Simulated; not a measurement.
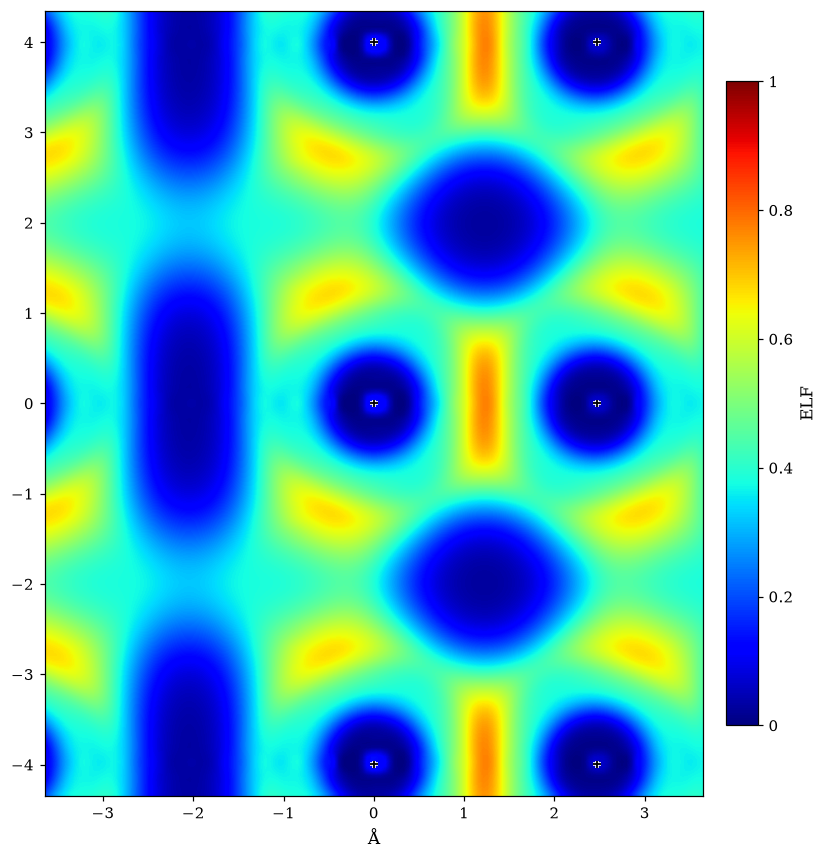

The ELF on a plane through atoms (crosses mark nuclei in the plane).

All numbers below come from DFT PBEsol, scalar-relativistic, plane waves, PAW.

Candidates:
A. CuO, a = 4.08 Å, b = 4.10 Å, c = 5.09 Å, α = 89.99°, β = 90.00°, γ = 90.00°. Space group Cccm; computed without spin polarisation.
B. Ge, a = 4.00 Å, b = 4.00 Å, c = 6.59 Å, α = 90.00°, β = 90.00°, γ = 120.00°. Space group P6₃/mmc; a cell that goes back to a database of computed crystals (as listed there, or changed since), not necessarily the ambient phase.
C. InSe, a = 4.01 Å, b = 4.01 Å, c = 16.87 Å, α = 90.00°, β = 90.00°, γ = 120.00°. Space group P-6m2; a cell that goes back to a database of computed crystals (as listed there, or changed since), not necessarily the ambient phase.

### Which system is this?

Candidate B: Ge on the (11̄0) plane of the conventional cell, which holds Ge. Ge–Ge (2.47 Å): the ELF peaks at about 0.75 between the atoms.

Run times: 3 timed runs behind this (inputs of 4 to 8 atoms) took 24 to 27 s of wall time each, on 2 to 4 threads of Intel Xeon Platinum 8259CL (Skylake/Cascade Lake) or Intel Xeon at 2.5 GHz (Skylake/Cascade Lake). The hosts were shared, so the times are rough. The program was a development build.
